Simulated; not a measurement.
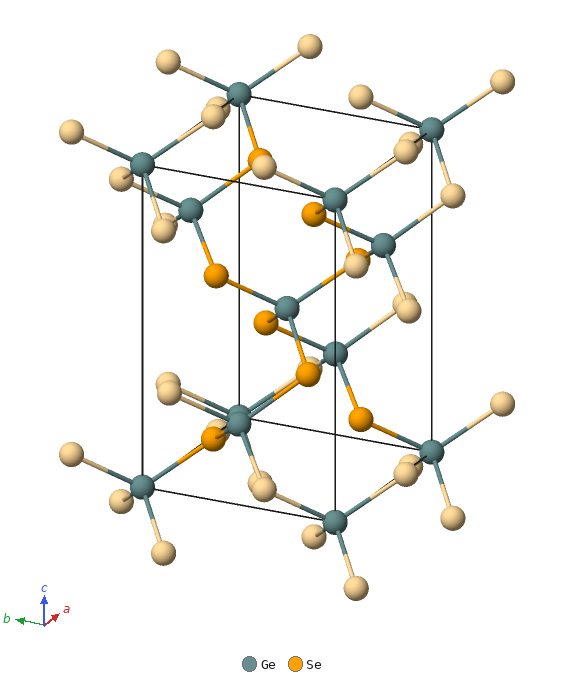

The figure gives a ball-and-stick picture of the atoms, viewed from a general direction. The edges of the conventional unit cell are marked. Every bond is drawn to its end, so some atoms lie outside the box, in fainter colours.

GeSe2, space group I-42d (No. 122), a = 6.04 Å, b = 6.04 Å, c = 9.70 Å, α = 90.00°, β = 90.00°, γ = 90.00°.

Method used: DFT PBE, scalar-relativistic, plane waves, PAW. It ran with a kinetic-energy cutoff of 420 eV, k-points about 0.25 Å⁻¹ apart, Gaussian smearing of 0.02 eV, no spin polarisation.

Predict the gap.

Answer. A semiconductor at this level, with a gap of 1.63 eV on the k-mesh (the true edges may lie between mesh points, so the gap can be somewhat smaller).

The cell started as a structure listed in the Materials Project. Earlier steps of the study may have refined or changed the cell and positions. It went into a calculation with the program.

Time and hardware: the run behind this (6 atoms in its input) took 5.7 min of wall time on one thread of Intel Xeon 6975P-C (Granite Rapids), with a peak memory of 1.2 GiB. The host was shared with other jobs. The program was a development build.
